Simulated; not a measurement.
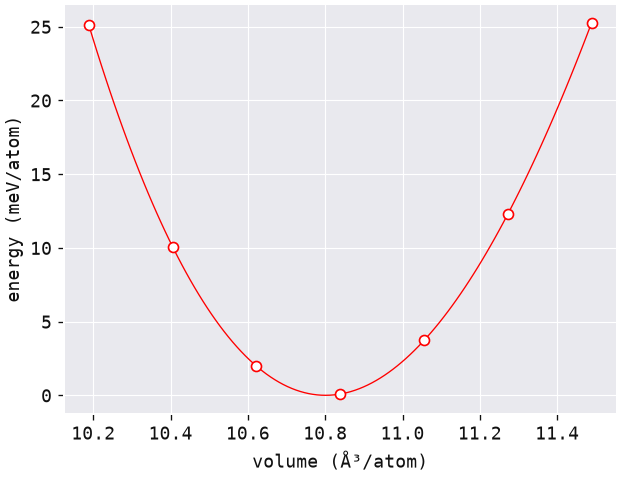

The plot gives the computed energy against volume for MnO₂, space group P-3m1 (No. 164).

Cell as given: a = 2.857 Å, b = 2.857 Å, c = 4.601 Å, α = 90.00°, β = 90.00°, γ = 120.00°; 3 atoms.

Computed with an electronic-structure code: plane-wave DFT, collinear spins; energies at scaled volumes of the given cell, shape and fractions fixed, counted from the fit's minimum, third-order Birch-Murnaghan fit. Level: r2SCAN, collinear spin.

```json
{"setting": "k mesh", "value": "11×11×6"}
{"setting": "occupations", "value": "Fermi–Dirac"}
{"setting": "smearing width", "value": "0.05 eV"}
{"setting": "potentials", "value": "built-in PAW"}
{"setting": "wave cutoff", "value": "500 eV"}
{"setting": "density cutoff", "value": "2000 eV"}
```

This calculation gives: equilibrium volume 10.80 Å³/atom and bulk modulus 208 GPa.

Now the level changes from r2SCAN to LDA. The second calculation uses wave cutoff 420.0 eV. Predict the effect.

The equilibrium volume falls from 10.80 to 10.38 Å³/atom (−3.9 %) and the bulk modulus rises from 208 to 225 GPa (+8.2 %).

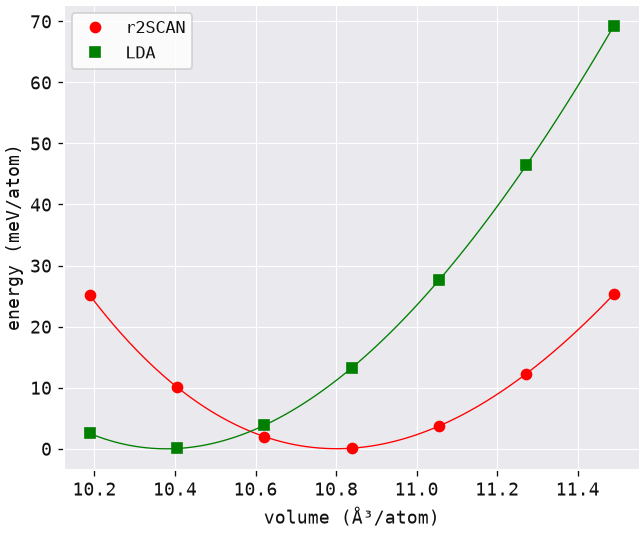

The two results together.

For r2SCAN, limits of the calculation: state may lie high; the atomic fractions, and in a volume scan the shape, are frozen while scaling, which makes layered, chain and framework solids too stiff.

For LDA, limits of the calculation: the atomic fractions, and in a volume scan the shape, are frozen while scaling, which makes layered, chain and framework solids too stiff.

V0 and the bulk modulus come from third-order Birch–Murnaghan fits.

Wall-clock times with 3 atoms in the input: LDA single point (7 runs), 6.6 to 9.4 s each; r2SCAN single point (7 runs), 16 to 19 s each; LDA equation of state, 56 s; r2SCAN equation of state, 2 min. They ran on one thread of Intel Xeon at 2.3 GHz. Each time covers all that its run computed. The hosts were shared, so the times are rough. The program was a development build.
